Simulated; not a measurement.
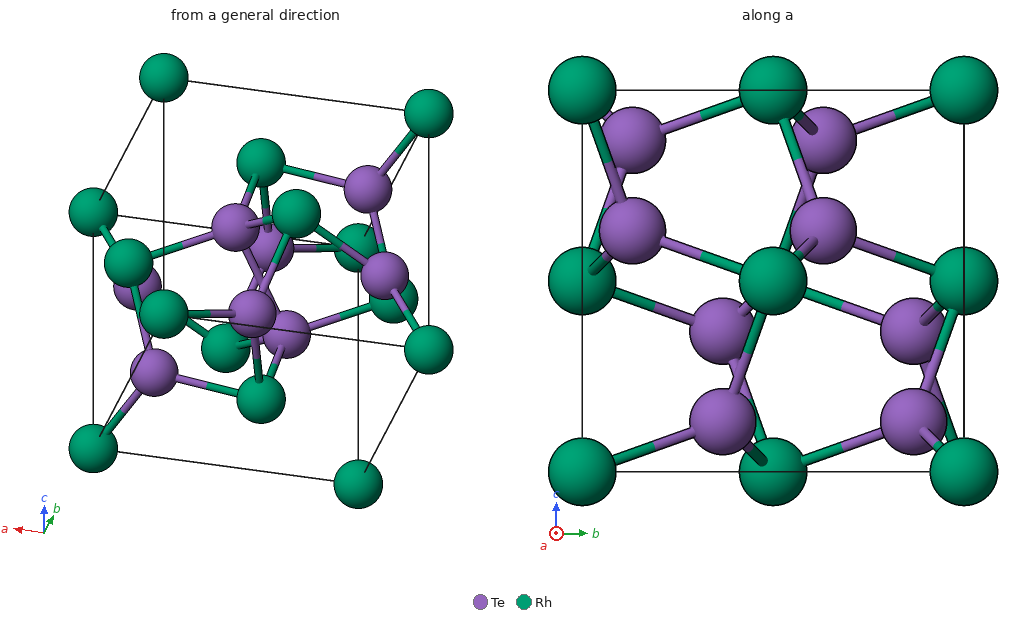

This ball-and-stick model is shown from a general direction and along the a axis. Atoms at the boundary of the conventional unit cell (the box) are drawn once for each face, edge or corner they touch.

The box has a = 6.530 Å, b = 6.530 Å, c = 6.530 Å, α = 90.00°, β = 90.00°, γ = 90.00°.

Connected in the drawing: Rh–Te up to 3.40 Å, Te–Te up to 3.20 Å (cut-off distances).

Q: What is the chemical formula?

A: Te$_{2}$Rh. The cell holds 8 Te, 4 Rh, counting shared atoms by their share.

Q: Name the space group.

A: Pa-3 (No. 205), with Te on 8c and Rh on 4a.

Q: Give the prototype.

A: Pyrite.

Q: Is the bonded network molecular, chain-like, layered or three-dimensional?

A: The bonds build a three-dimensional framework.

Origin of the cell: a structure as deposited in the Crystallography Open Database. The geometry comes from a coarse first relaxation with DFT PBE, scalar-relativistic, plane waves, PAW.

Cost: the PBE cell relaxation behind this (12 atoms in its input) needed 2.1 min of wall time on one thread of Intel Xeon Platinum 8488C (Sapphire Rapids), with a peak memory of 0.72 GiB. The host was shared with other jobs. The program was a development build.
